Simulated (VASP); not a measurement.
# What a change does: geometry relaxation on GaP

System: GaP (P6₃mc, 4 atoms in the cell).
Method of run 1: Kohn-Sham DFT of a periodic cell, PBE with TS, VASP PAW PBE potentials, recommended, no spin polarisation (VASP 6.6.1).

The structure derives from a Materials Project entry. 

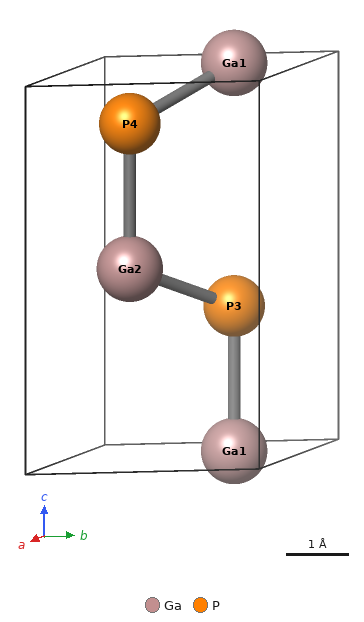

Fig. 1: The starting structure (ball-and-stick view of the cell of the calculation, seen slightly off an axis; atoms are numbered from 1 in the order of the input).

**INCAR, run 1**
```
PREC = Accurate
ENCUT = 600
EDIFF = 1E-6
ISMEAR = -1
SIGMA = 0.05
LREAL = F
LASPH = T
NELM = 60
ALGO = Normal
ISIF = 3
LWAVE = F
LCHARG = F
GGA = PE
IVDW = 2
IBRION = 2
NSW = 40
EDIFFG = -0.01
```

**KPOINTS, run 1**
```
Automatic mesh
0
Gamma
  8 8 4
```

**POSCAR, run 1**
```
GaP
1.0
    3.8417188846      0.0000000000      0.0000000000
   -1.9208594423      3.3270261483      0.0000000000
    0.0000000000      0.0000000000      6.3329327300
Ga P
2 2
Direct
    0.3333333333      0.6666666667      0.0000544900
    0.6666666667      0.3333333333      0.5000544900
    0.3333333333      0.6666666667      0.3739455100
    0.6666666667      0.3333333333      0.8739455100
```

Command:
```bash
cat potpaw_PBE.64/Ga_d/POTCAR potpaw_PBE.64/P/POTCAR > POTCAR
mpirun -np 1 vasp_std > vasp.out
```

Hardware: 1 thread of Intel Xeon (Sapphire Rapids), 176 GiB of memory available, shared host.

**OSZICAR and lines of OUTCAR (run 1)**
```
N       E                     dE             d eps       ncg     rms          rms(c)
DAV:   1     0.259645540117E+03    0.25965E+03   -0.19263E+04  1332   0.264E+03
DAV:   2     0.102707964758E+02   -0.24937E+03   -0.24455E+03  1426   0.533E+02
DAV:   3    -0.177760737101E+02   -0.28047E+02   -0.27422E+02  1530   0.137E+02
DAV:   4    -0.187258505250E+02   -0.94978E+00   -0.94794E+00  1758   0.263E+01
DAV:   5    -0.187440538576E+02   -0.18203E-01   -0.18193E-01  1702   0.320E+00    0.602E+00
DAV:   6    -0.182463512466E+02    0.49770E+00   -0.11122E+00  1898   0.154E+01    0.374E+00
DAV:   7    -0.181964819309E+02    0.49869E-01   -0.46201E-01  1532   0.373E+00    0.153E+00
[...]
DAV:   4    -0.182128235559E+02   -0.25658E-05   -0.62352E-05  1426   0.720E-02    0.813E-03
DAV:   5    -0.182128235106E+02    0.45305E-07   -0.21767E-06  1140   0.138E-02
   5 F= -.19433727E+02 E0= -.19433727E+02  d E =-.226404E-03
       N       E                     dE             d eps       ncg     rms          rms(c)
DAV:   1    -0.182125974886E+02    0.22607E-03   -0.48056E-03  1520   0.531E-01    0.503E-02
DAV:   2    -0.182125559667E+02    0.41522E-04   -0.23752E-04  1722   0.216E-01    0.285E-02
DAV:   3    -0.182125364446E+02    0.19522E-04   -0.66038E-05  1808   0.751E-02    0.731E-03
DAV:   4    -0.182125370697E+02   -0.62512E-06   -0.13838E-05  1408   0.339E-02    0.383E-03
DAV:   5    -0.182125370795E+02   -0.98353E-08   -0.46443E-07   714   0.658E-03
   6 F= -.19433778E+02 E0= -.19433778E+02  d E =-.277663E-03
[... from OUTCAR:]
  free energy    TOTEN  =       -18.21253708 eV
  energy without entropy =      -18.21253705  energy(sigma->0) =      -18.21253707
 E-fermi :   5.2679     XC(G=0):  -9.7429     alpha+bet :-10.6691
  free  energy   TOTEN  =       -19.4337778984 eV
  energy  without entropy=      -19.4337778738  energy(sigma->0) =      -19.43377789
```

For run 2 the input was changed thus:
```diff
-EDIFF = 1E-6
+EDIFF = 1E-7
-NELM = 60
+NELM = 100
-IVDW = 2
+IVDW = 12
-NSW = 40
+NSW = 60
-Automatic mesh
+regular mesh
```

What does this change do to the results?

The total energies belong to different models, so their difference says nothing on which is more stable or more accurate. The volume per atom goes from 20.63 to 20.17 Å³. The SCF takes 29 iterations over all geometry steps against 42. On the same kind of shared host run 2 took about 0.57 times as long.

**OSZICAR and lines of OUTCAR (run 2)**
```
N       E                     dE             d eps       ncg     rms          rms(c)
DAV:   1     0.259645540117E+03    0.25965E+03   -0.19263E+04  1332   0.264E+03
DAV:   2     0.102707964758E+02   -0.24937E+03   -0.24455E+03  1426   0.533E+02
DAV:   3    -0.177760737101E+02   -0.28047E+02   -0.27422E+02  1530   0.137E+02
DAV:   4    -0.187258505250E+02   -0.94978E+00   -0.94794E+00  1758   0.263E+01
DAV:   5    -0.187440538576E+02   -0.18203E-01   -0.18193E-01  1702   0.320E+00    0.602E+00
DAV:   6    -0.182463512466E+02    0.49770E+00   -0.11122E+00  1898   0.154E+01    0.374E+00
DAV:   7    -0.181964819309E+02    0.49869E-01   -0.46201E-01  1532   0.373E+00    0.153E+00
[...]
   2 F= -.19460986E+02 E0= -.19460986E+02  d E =-.158906E-03
       N       E                     dE             d eps       ncg     rms          rms(c)
DAV:   1    -0.181938322847E+02   -0.23501E-02   -0.74023E-03  1668   0.151E+00    0.133E-01
DAV:   2    -0.181934459696E+02    0.38632E-03   -0.94857E-04  1704   0.597E-01    0.629E-02
DAV:   3    -0.181933374537E+02    0.10852E-03   -0.16823E-04  1704   0.223E-01    0.115E-02
DAV:   4    -0.181933287548E+02    0.86989E-05   -0.26452E-05  1616   0.673E-02    0.473E-03
DAV:   5    -0.181933270641E+02    0.16907E-05   -0.15821E-06  1958   0.136E-02    0.185E-03
DAV:   6    -0.181933266802E+02    0.38390E-06   -0.25994E-07   890   0.650E-03    0.670E-04
DAV:   7    -0.181933266457E+02    0.34490E-07   -0.42599E-08   774   0.223E-03
   3 F= -.19461025E+02 E0= -.19461025E+02  d E =-.197663E-03
[... from OUTCAR:]
  energy without entropy =      -18.19332662  energy(sigma->0) =      -18.19332663
 E-fermi :   5.4833     XC(G=0):  -9.8433     alpha+bet :-10.9088
  external pressure =        0.08 kB  Pullay stress =        0.00 kB
  free  energy   TOTEN  =       -19.4610247538 eV
  energy  without entropy=      -19.4610247307  energy(sigma->0) =      -19.46102474
```

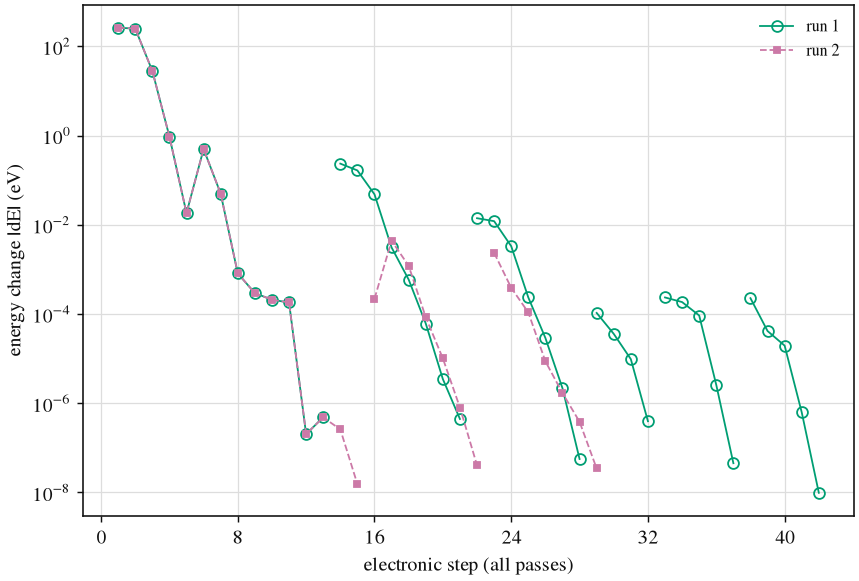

Fig. 2: Convergence of the two runs: energy change |dE| against the electronic step. A break in a curve parts two SCF passes. Run 1 takes 42 steps in all, and run 2 takes 29.

**The two runs side by side**

| quantity | run 1 | run 2 |
| --- | --- | --- |
| outcome | converged | converged |
| free energy per atom (eV) | −4.8584 | −4.8653 |
| gap on the mesh (eV) | 1.37 | 1.38 |
| pressure (GPa) | 0.00 | 0.01 |
| volume per atom (Å³) | 20.63 | 20.17 |
| largest force (eV/Å) | 0.005 | 0.004 |
| SCF iterations | 42 | 29 |
| irreducible k-points | 30 | 30 |

Of two timed runs behind this (inputs of 4 atoms), the shorter took 1.8 min of wall time and the longer 3.1 min, on one MPI rank of Intel Xeon Platinum 8488C (Sapphire Rapids). Of these: PBE+D3(BJ) cell relaxation, 1.8 min. The machines were shared, so the times are rough.
